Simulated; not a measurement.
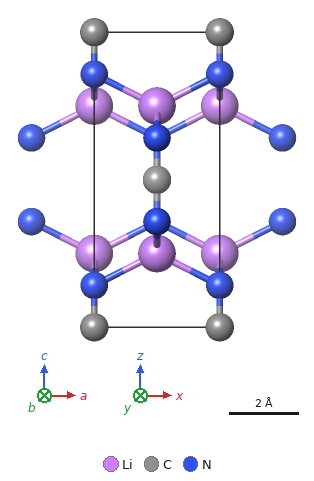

A crystal of Li2CN2 (I4/mmm): the ratio of the cell's length along z to its lengths across, counted as 1 for the reference, is changed at fixed volume (a c/a path), with the atoms kept at their fractional coordinates. x, y and z are the Cartesian axes of the input. The picture shows the reference cell. The picture is a ball-and-stick view of the conventional cell (2 times the calculation's cell), seen along the b axis. Lengths and directions refer to the drawn axes.

All numbers below come from DFT PBEsol, scalar-relativistic, plane waves, PAW. Settings: plane-wave cutoff 420 eV; k-point mesh 10 × 10 × 10; occupations gaussian; smearing width 0.05 eV; no spin polarisation. Energies (free energies at the smearing named) are counted from the cell as listed in its source, which wasn't relaxed.

The input:
```yaml
crystal:
  lattice:
    - [-1.8435, 1.8435, 4.334]
    - [1.8435, -1.8435, 4.334]
    - [1.8435, 1.8435, -4.334]
  atoms:
    - { symbol: Li, position: [0.75, 0.25, 0.5] }
    - { symbol: Li, position: [0.25, 0.75, 0.5] }
    - { symbol: C, position: [0.0, 0.0, 0.0] }
    - { symbol: "N", position: [0.1419, 0.1419, 0.0] }
    - { symbol: "N", position: [0.8581, 0.8581, 0.0] }
basis:
  ecutwfc: 420
kpoints:
  mp_grid: { grid: [10, 10, 10] }
hamiltonian:
  xc: pbesol
scf:
  occupations: { method: gaussian, width: 0.05 }
output:
  forces: true
  stress: true
  eigenvalues: true
```

> Give the energy at each point (the relative ratio: 0.85, 0.92, 1.00, 1.10, 1.20).

| axial ratio over its reference value | ΔE (meV/atom) |
| --- | --- |
| 0.85 | 408 |
| 0.92 | 106 |
| 1.00 | 0 |
| 1.10 | 93 |
| 1.20 | 334 |

Of the computed points the lowest is at the relative ratio 1.00, 0 meV/atom. At the ends of the scan the energy is 408 meV/atom (0.85) and 334 meV/atom (1.20). The distortion keeps the space group I4/mmm. At the relative ratio 1.20 the cell of the drawing goes a 3.687 → 3.470 Å, b 3.687 → 3.470 Å, c 8.668 → 9.788 Å.

Run times: 5 of the runs behind this (PBEsol single point; inputs of 5 atoms) took 3.9 to 4.8 s of wall time each (median 4.5 s), on one thread (processor not recorded). The program was a development build.
